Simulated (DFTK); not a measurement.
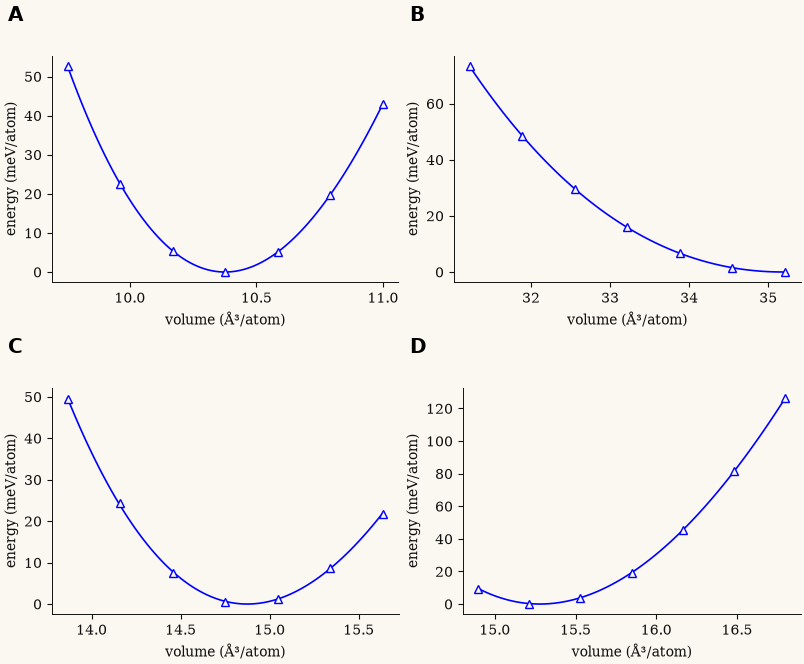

Each panel shows the energy against volume for one of these solids: HgTe, F-43m (No. 216); Pd, Fm-3m (No. 225); W, Im-3m (No. 229); WC, P-6m2 (No. 187).

Calculation (DFTK 0.8.2): plane-wave DFT, no spin polarisation; energies at scaled volumes of the given cell, shape and fractions fixed, counted from the fit's minimum, third-order Birch-Murnaghan fit. Level: r2SCAN.

Question: Which panel belongs to which solid?

Answer: A is WC (energy from 0.00 meV/atom to 52.65 meV/atom, V0 10.38 Å³/atom, B0 406 GPa); B is HgTe (energy from 0.00 meV/atom to 73.35 meV/atom, V0 35.18 Å³/atom, B0 41.1 GPa); C is Pd (energy from 0.55 meV/atom to 49.55 meV/atom, V0 14.87 Å³/atom, B0 201 GPa); D is W (energy from 0 meV/atom to 126 meV/atom, V0 15.28 Å³/atom, B0 308 GPa).

For HgTe, limits of the calculation: coarse k mesh; the fit and the printed pressures may not fully agree, or the minimum may lie near the end of the range; spin-orbit coupling left out, heavy elements.

For Pd, limits of the calculation: coarse k mesh.

For W, limits of the calculation: coarse k mesh.

For WC, limits of the calculation: coarse k mesh; the atomic fractions, and in a volume scan the shape, are frozen while scaling, which makes layered, chain and framework solids too stiff.

Run times: 3 of the runs behind this (r2SCAN equation of state) needed 7 to 20 min of wall time each, on one thread of AMD EPYC 9R14 (Zen 4) or Intel Xeon Platinum 8488C (Sapphire Rapids). Launch command: `julia --threads=1 run.jl`. The hosts were shared with other jobs, which can slow a run.
